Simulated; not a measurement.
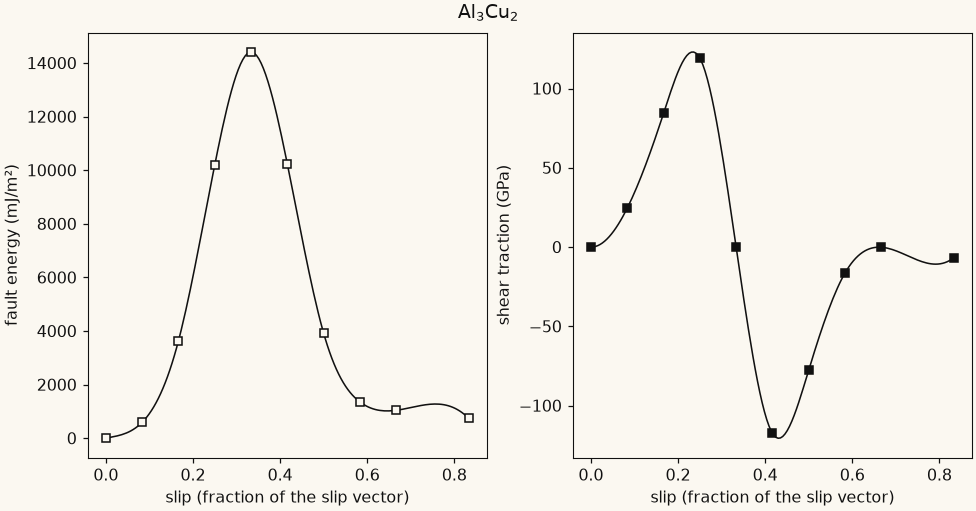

Plotted: fault energy and shear traction against slip for Al₃Cu₂, space group P-3m1 (No. 164).

Cell as given: a = 4.099 Å, b = 4.099 Å, c = 9.964 Å, α = 90.00°, β = 90.00°, γ = 60.00°; 10 atoms.

How it was computed, with an electronic-structure code: rigid slide of a crystal across a plane by tilting cell vector c, one fault a cell, unrelaxed, by plane-wave density functional theory with PAW datasets, free energies less that of the undisturbed cell; scalar-relativistic. Level: PBEsol, no spin polarisation.

- wave cutoff: 420 eV
- k mesh: 13×13×5
- occupations: Gaussian
- smearing width: 0.15 eV
- k shift: (0, 0, 0) (mesh steps)
- start: relaxed
- height of the cut: 0 (fraction of cell vector c)
- slip vector: (1, 1) (multiples of cell vectors a and b)

Tabulate the plotted points.

| slip (fraction of the slip vector) | fault energy (mJ/m²) | shear traction (GPa) |
| --- | --- | --- |
| 0.0000 | 0.0 | 0 |
| 0.0833 | 594.3 | 24 |
| 0.1667 | 3634.7 | 84 |
| 0.2500 | 10197.4 | 119 |
| 0.3333 | 14411.1 | 0 |
| 0.4167 | 10226.9 | −117 |
| 0.5000 | 3916.9 | −78 |
| 0.5833 | 1354.0 | −16 |
| 0.6667 | 1043.4 | 0 |
| 0.8333 | 737.6 | −7 |

Limits of the calculation: atoms far too close at some points of the scan.

Timing: 10 of the runs behind this (PBEsol single point; inputs of 10 atoms) took 14 to 41 s of wall time each (median 32 s), on 2 threads of Intel Xeon 6975P-C (Granite Rapids). Launch command: `dft run input.yaml --threads 2 --pin off --max-ram 5120MiB --backend cpu --events-out ev --progress --plain --runs-dir out`. The hosts were shared, and the program was a development build.
